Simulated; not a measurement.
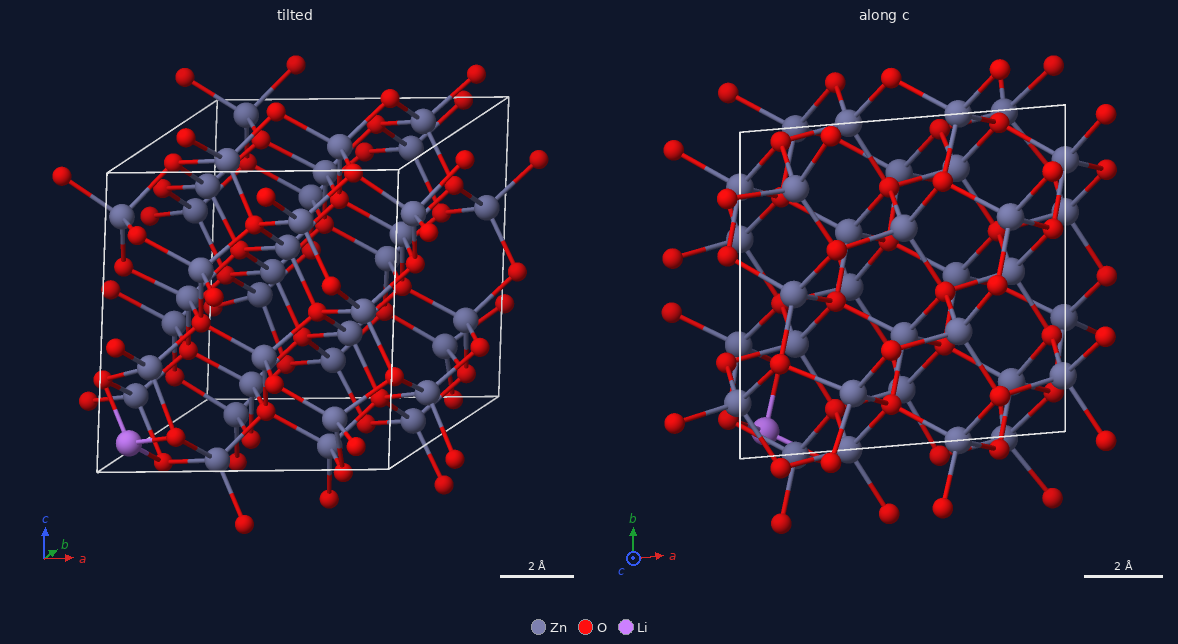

Ball-and-stick representation of a periodic structure, projected slightly off an axis and along the c axis. Thin lines show the simulation cell, with boundary atoms drawn in all their periodic places. Some atoms of the next cells are drawn as well. Cell: a = 8.428 Å, b = 8.428 Å, c = 8.428 Å, α = 84.74°, β = 84.74°, γ = 84.74°.

In words:

- The structure is one of LiZn₂₄O₂₄.
- Space group: R3 (No. 146). Lattice: rhombohedral (trigonal R).
- Counting shared atoms by their share gives 1 Li, 24 Zn, 24 O, or 49 atoms.
- About every Zn there are four O in a distorted tetrahedral arrangement at about 1.9 to 2.1 Å. Li bonds to three O in a trigonal pyramidal arrangement at about 1.9 Å.
- Within bonding distance, the neighbour counts come to O 4 to 5 (mean 4.1).
- The bonds build a three-dimensional framework.

The structure was taken from a structure listed in the Materials Project, repeated into a supercell with a point defect put in. The atoms were relaxed in a fixed cell with DFT PBE, scalar-relativistic, plane waves, PAW.

Timing: a run of the PBE relaxation behind this (49 atoms in its input) took 5.4 min on 4 threads of Intel Xeon 6975P-C (Granite Rapids), with a peak memory of 3.9 GiB. The host was shared with other jobs. The program was a development build.
